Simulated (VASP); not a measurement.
# Optical-spectrum calculation of LaP (part 4 of 4)

LaP (Fm-3m, 8 atoms in the cell); Kohn-Sham DFT of a periodic cell, PBE with D3, VASP PAW PBE potentials, minimal, no spin polarisation (VASP 6.6.1); cutoff 500 eV, 5×5×5 k-mesh, Gaussian smearing of 0.1 eV. The structure derives from an entry of the Crystallography Open Database.

Geometry of the input (Å; fractional positions):
```
6.0250  0.0000  0.0000
0.0000  6.0250  0.0000
0.0000  0.0000  6.0250
La 0.0000  0.0000  0.0000
La 0.0000  0.5000  0.5000
La 0.5000  0.0000  0.5000
La 0.5000  0.5000  0.0000
P  0.5000  0.0000  0.0000
P  0.0000  0.5000  0.0000
P  0.0000  0.0000  0.5000
P  0.5000  0.5000  0.5000
```

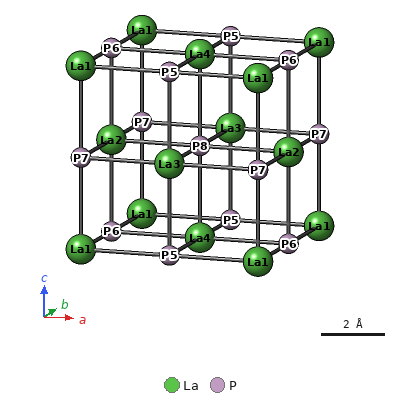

The structure (ball-and-stick view of the cell of the calculation, seen slightly off an axis; atoms are numbered from 1 in the order of the input).

Parts of OUTCAR, continued
```
    35.12801     0.89819     0.89819     0.89819     0.00000     0.00000     0.00000
    35.56169     0.90104     0.90104     0.90104     0.00000     0.00000     0.00000
    35.99537     0.90376     0.90376     0.90376     0.00000     0.00000     0.00000
    36.42904     0.90637     0.90637     0.90637     0.00000     0.00000     0.00000
    36.86272     0.90886     0.90886     0.90886     0.00000     0.00000     0.00000
    37.29640     0.91125     0.91125     0.91125     0.00000     0.00000     0.00000
    37.73008     0.91354     0.91354     0.91354     0.00000     0.00000     0.00000
    38.16376     0.91573     0.91573     0.91573     0.00000     0.00000     0.00000
    38.59744     0.91784     0.91784     0.91784     0.00000     0.00000     0.00000
    39.03112     0.91987     0.91987     0.91987     0.00000     0.00000     0.00000
    39.46480     0.92182     0.92182     0.92182     0.00000     0.00000     0.00000
    39.89848     0.92370     0.92370     0.92370     0.00000     0.00000     0.00000
    40.33216     0.92550     0.92550     0.92550     0.00000     0.00000     0.00000
    40.76584     0.92724     0.92724     0.92724     0.00000     0.00000     0.00000
    41.19952     0.92892     0.92892     0.92892     0.00000     0.00000     0.00000
    41.63319     0.93054     0.93054     0.93054     0.00000     0.00000     0.00000
    42.06687     0.93210     0.93210     0.93210     0.00000     0.00000     0.00000
    42.50055     0.93360     0.93360     0.93360     0.00000     0.00000     0.00000
    42.93423     0.93506     0.93506     0.93506     0.00000     0.00000     0.00000
```

CONTCAR
```
La P
   1.00000000000000
     6.0250000000000004    0.0000000000000000    0.0000000000000000
     0.0000000000000000    6.0250000000000004    0.0000000000000000
     0.0000000000000000    0.0000000000000000    6.0250000000000004
  La              P
     4     4
Direct
     0.0000000000000000    0.0000000000000000    0.0000000000000000
     0.0000000000000000    0.5000000000000000    0.5000000000000000
     0.5000000000000000    0.0000000000000000    0.5000000000000000
     0.5000000000000000    0.5000000000000000    0.0000000000000000
     0.5000000000000000    0.0000000000000000    0.0000000000000000
     0.0000000000000000    0.5000000000000000    0.0000000000000000
     0.0000000000000000    0.0000000000000000    0.5000000000000000
     0.5000000000000000    0.5000000000000000    0.5000000000000000

  0.00000000E+00  0.00000000E+00  0.00000000E+00
  0.00000000E+00  0.00000000E+00  0.00000000E+00
  0.00000000E+00  0.00000000E+00  0.00000000E+00
  0.00000000E+00  0.00000000E+00  0.00000000E+00
  0.00000000E+00  0.00000000E+00  0.00000000E+00
  0.00000000E+00  0.00000000E+00  0.00000000E+00
  0.00000000E+00  0.00000000E+00  0.00000000E+00
  0.00000000E+00  0.00000000E+00  0.00000000E+00
```

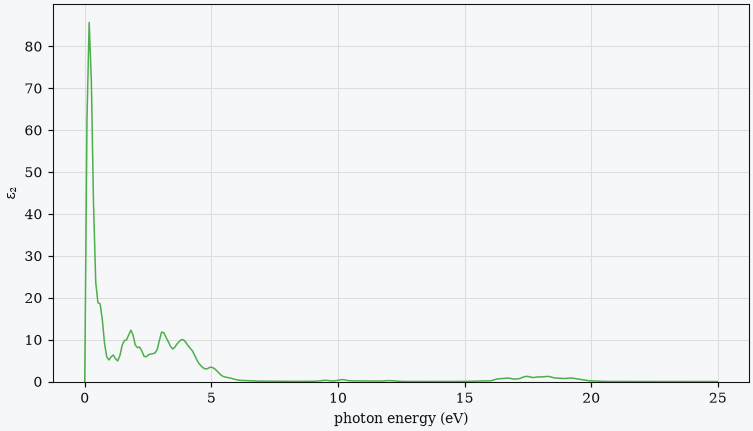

Imaginary part of the dielectric function (first component that the program prints). The highest peak, 85.7, lies at 0.17 eV.

The VASP run behind this (8 atoms in its input) took 3.1 min on one MPI rank of Intel Xeon Platinum 8259CL (Skylake/Cascade Lake). The host was shared with other jobs.
